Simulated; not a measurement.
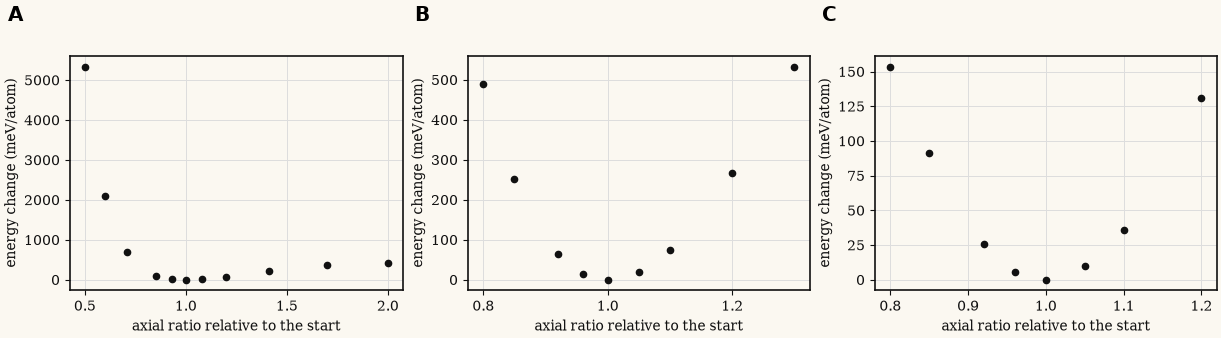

Each panel shows the energy change against relative axial ratio for one of these solids: Al, Im-3m (No. 229), 16.1 Å³/atom, path trigonal; AlGaN₂, P3m1 (No. 156), 10.9 Å³/atom, path axial; Si, Fmmm (No. 69), 14.8 Å³/atom, path axial.

Calculation: deformation of a crystal at fixed volume, lengths along the axis scaled against those across it, fractional coordinates fixed, by plane-wave density functional theory with PAW datasets, free energies less that of the undisturbed cell, pressure positive in compression; scalar-relativistic. Level: LDA, no spin polarisation.

### Match the panels to the solids.

A is Al (energy change from 0 meV/atom to 5337 meV/atom); B is AlGaN₂ (energy change from 0 meV/atom to 533 meV/atom); C is Si (energy change from 0 meV/atom to 154 meV/atom).

For Al, limits of the calculation: coarse k mesh; cutoff under the advised one; reference crystal is not relaxed.

For AlGaN₂, limits of the calculation: reference crystal is not relaxed; the atomic fractions, and in a volume scan the shape, are frozen while scaling, which makes layered, chain and framework solids too stiff.

For Si, limits of the calculation: the atomic fractions, and in a volume scan the shape, are frozen while scaling, which makes layered, chain and framework solids too stiff.

Timing: 28 of the runs behind this (LDA single point) took 0.52 to 49 s of wall time each (median 4.8 s), on one thread of various Intel Xeon processors. Launch command: `dft run input.yaml --threads 1 --pin off --max-ram 2560MiB --backend cpu --events-out ev --progress --plain --runs-dir out`. The hosts were shared, and the program was a development build.
